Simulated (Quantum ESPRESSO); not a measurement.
# Energy of PbS along an even scaling of the cell

System: PbS (Cmcm, 4 atoms in the cell).
Method: Kohn-Sham DFT of a periodic cell, r2SCAN, SG15 PBE 1.2, no spin polarisation (Quantum ESPRESSO 7.5).

The 7 runs differ only in the geometry, by an even scaling of the cell at fixed fractional positions. The structure derives from a Materials Project entry.

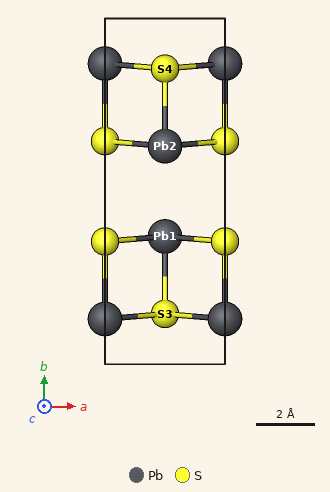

Figure 1. The structure of run 4 (ball-and-stick view of the cell 2 times as large as that of the calculation, set on its symmetry axes, along the c axis; atoms are numbered from 1 in the order of the input). An atom can appear more than once, as a periodic image.

### Input of run 4
```
&CONTROL
  calculation = 'scf'
  prefix = 'pwscf'
  outdir = './tmp'
  pseudo_dir = './pseudo'
  tstress = .true.
  disk_io = 'nowf'
/
&SYSTEM
  ibrav = 0
  nat = 4
  ntyp = 2
  ecutwfc = 56
  nbnd = 28
  input_dft = 'r2scan'
  occupations = 'smearing'
  smearing = 'fd'
  degauss = 0.00367493
  nosym = .true.
  nr1 = 60
  nr2 = 60
  nr3 = 40
/
&ELECTRONS
  conv_thr = 1d-08
  electron_maxstep = 120
  mixing_beta = 0.5
/
ATOMIC_SPECIES
Pb   207.2000 Pb_ONCV_PBE-1.2.upf
S     32.0600 S_ONCV_PBE-1.2.upf
CELL_PARAMETERS angstrom
   2.0799526950   -5.9912968650    0.0000000000
   2.0799526950    5.9912968650    0.0000000000
   0.0000000000    0.0000000000    4.2793209400
ATOMIC_POSITIONS crystal
Pb     0.1305633500    0.8694366500    0.2500000000
Pb     0.8694366500    0.1305633500    0.7500000000
S      0.3547970900    0.6452029100    0.2500000000
S      0.6452029100    0.3547970900    0.7500000000
K_POINTS automatic
4 4 3 0 0 0
```

Command:
```bash
OMP_NUM_THREADS=1 mpirun -n 2 pw.x -nk 2 -in pw.in > pw.out
```

Run 2 differs from it as follows:
```diff
-   2.0799526950   -5.9912968650    0.0000000000
-   2.0799526950    5.9912968650    0.0000000000
-   0.0000000000    0.0000000000    4.2793209400
+   2.0518417802   -5.9103234677    0.0000000000
+   2.0518417802    5.9103234677    0.0000000000
+   0.0000000000    0.0000000000    4.2214851889
```

### Results, with one run withheld

| run | volume per atom (Å³) | free energy per atom, from the lowest run given (meV) | pressure (GPa) | gap on the mesh (eV) |
| --- | --- | --- | --- | --- |
| 1 | 25.064 | 9.98 | 2.83 | 1.36 |
| 2 | 25.597 | ? | ? | ? |
| 3 | 26.130 | 0.00 | 0.13 | 1.45 |
| 4 | 26.664 | 1.29 | −1.02 | 1.49 |
| 5 | 27.197 | 6.17 | −2.04 | 1.52 |
| 6 | 27.730 | 14.31 | −2.96 | 1.55 |
| 7 | 28.263 | 25.33 | −3.78 | 1.57 |

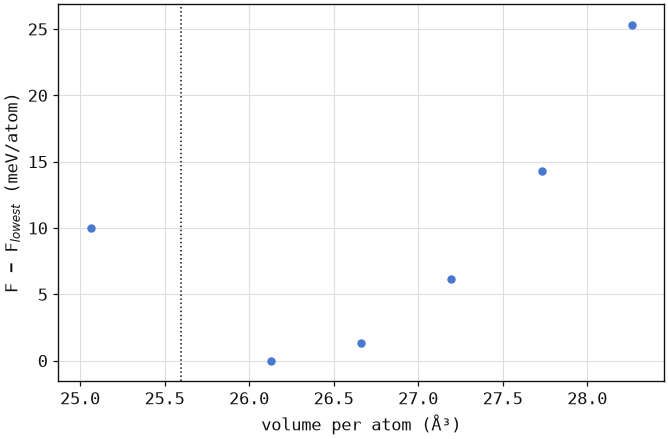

Figure 2. Free energy per atom of the runs given; the dotted line marks run 2.

What should run 2 give?

A cubic polynomial in V^(−2/3) (the Birch–Murnaghan form), fitted to the 6 runs given, misses them by at most 0.01 meV per atom. With x = V^(−2/3) − 0.11165 Å⁻², it reads F = 2.243 − 2765.1 x + 8.2994e+05 x² + 1.3937e+06 x³ (meV per atom). At run 2 it gives 2.75 meV per atom, and the run itself gives 2.74. The slope of the fit gives a pressure −dF/dV of 1.48 GPa there, and the run prints 1.40 GPa. The two needn't agree exactly: the fit is approximate, and the printed stress carries an error of its own. The fit has its minimum at 26.218 Å³ per atom, where V d²F/dV² gives 58.4 GPa. Cell shape and fractional positions are held, so this is the stiffness under even scaling; the relaxed bulk modulus wasn't computed and can be far lower in a crystal of layers, chains or molecules like this one. The gap on the mesh goes, without turning, from 1.36 eV in run 1 to 1.57 eV in run 7; run 2 has 1.41 eV. These are gaps of this functional on this mesh, which can miss the band edges; they aren't the measured gap.

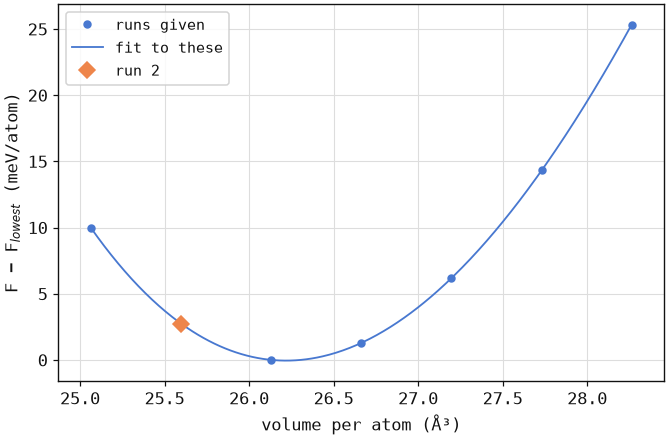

Figure 3. The fit and the withheld run.

### Some lines of the output (run 2)
```
[...]
     total energy              =    -265.34495784 Ry
     total energy              =    -265.57923286 Ry
     total energy              =    -265.58837580 Ry
     total energy              =    -265.59990358 Ry
     total energy              =    -265.60037148 Ry
     total energy              =    -265.60041992 Ry
     total energy              =    -265.60042577 Ry
     total energy              =    -265.60042680 Ry
     total energy              =    -265.60042687 Ry
     the Fermi energy is     9.1784 ev
!    total energy              =    -265.60042688 Ry
     The total energy is F=E-TS. E is the sum of the following terms:
     Computing stress (Cartesian axis) and pressure
          total   stress  (Ry/bohr**3)                   (kbar)     P=       14.01
```

Notes: Further notes kept with the run: potentials made for another functional. Points of doubt noted for this run: coarse mesh; potentials made for another functional. Spin–orbit coupling is left out, which matters for Pb.

Run times: 7 timed runs behind this (r2SCAN single point; inputs of 4 atoms) took 1.7 to 1.8 min of wall time each (median 1.7 min), on 2 MPI ranks of Arm Neoverse V2. The hosts were shared, so the times are rough.
